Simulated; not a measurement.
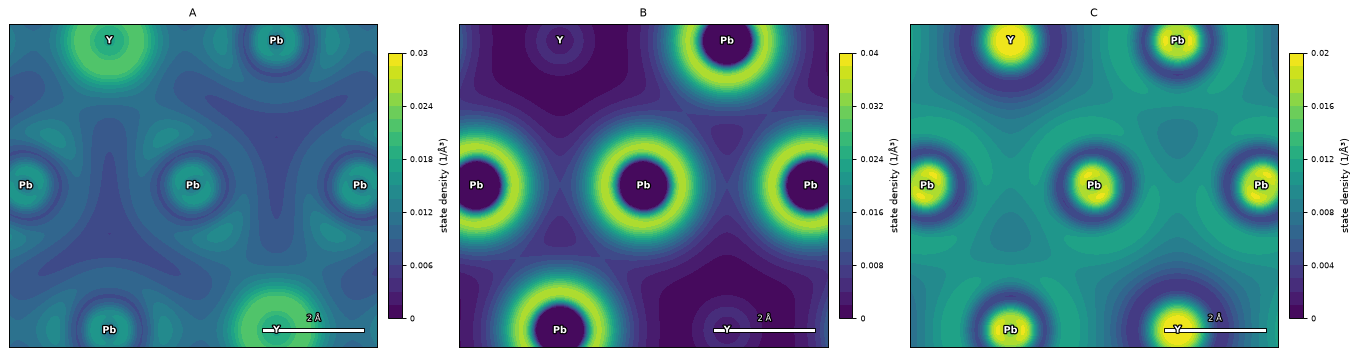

YPb₃: densities of the states in three energy windows, on the (111) plane of the conventional cell.

Space group Pm-3m; the calculation finds a residual pressure of about 3 GPa at this fixed cell. Spin-orbit coupling, left out here, splits and shifts the levels of such heavy elements, by tenths of an eV up to several eV.

Level of theory: DFT PBE, scalar-relativistic, plane waves, PAW.

In a PAW calculation such maps are meaningful between the atoms, not at the nuclei.

The windows, about the Fermi level, are −11.6 to −6.4 eV, −4.7 to −3.1 eV and −1.2 to 0.0 eV. Which panel shows which?

Answer. Panel A: −1.2 to 0.0 eV, the filled states just under the Fermi level, mainly Pb 6p (60 %), Y 4d (30 %) and Pb 6s (10 %).
Panel B: −11.6 to −6.4 eV, a separate group of bands, mainly Pb 6s (75 %) and Pb 6p (15 %).
Panel C: −4.7 to −3.1 eV, the lower third of the occupied valence band, mainly Pb 6p (80 %) and Y 4d (10 %).
The characters are Löwdin shares on a minimal set of atomic orbitals. At the bottom of an sp band the diffuse p orbitals of such a set take a share of s-like charge between the atoms, so the p share there is overstated.

The run took 3 s on 1 thread of AMD EPYC 9R45 96-Core Processor (Zen 5), with other jobs on the host, peak memory 0.44 GiB.
